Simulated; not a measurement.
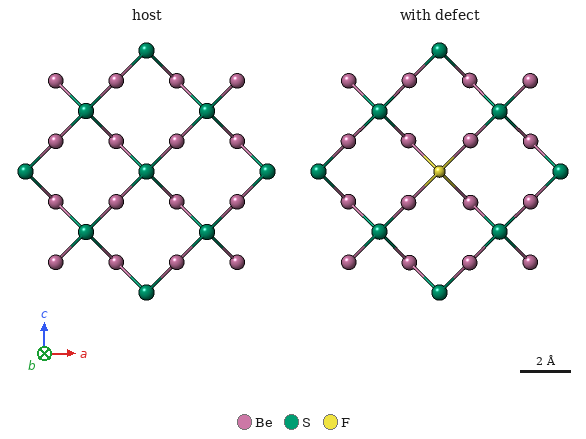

Left: perfect BeS. Right: the same region with one point defect, after relaxing the atoms in a supercell of 54 sites. The picture is a ball-and-stick view of the atoms within 6.0 Å of one point, in a slice 4.2 Å thick across the line of sight, seen along the b axis.

The calculation used an electronic-structure code, DFT, PBE, plane-wave PAW, default files, scalar-relativistic. Set-up: plane-wave cutoff 420 eV; k-point mesh 2 × 2 × 2; occupations fermi dirac; smearing width 0.01 eV; no spin polarisation. A uniform background neutralises the charged cell. The axes drawn are those of the host's conventional cell.

**Which defect is it?**

A sulfur atom is replaced by fluorine.

The charge state of the cell is +1.

**What does the relaxation do around it?**

In the host the S atom has 4 Be at 2.11 Å; the F atom ends with 4 Be at 2.16 Å. Of the host's atoms, a beryllium atom moves furthest from its site, by 0.05 Å. Relaxing the atoms from the host's sites lowers the energy by 0.15 eV.

Limits of the set-up: the cell is charged, on a uniform background, and energies carry no finite-size correction.

The run behind this (54 atoms in its input) took 67 s (wall time) on one thread of Intel Xeon Platinum 8488C (Sapphire Rapids). Command: `dft run input.yaml --threads 1 --pin off --max-ram 3072MiB --backend cpu --events-out ev --progress --plain --runs-dir out`. The machine was shared, so the time is rough. The program was a development build.
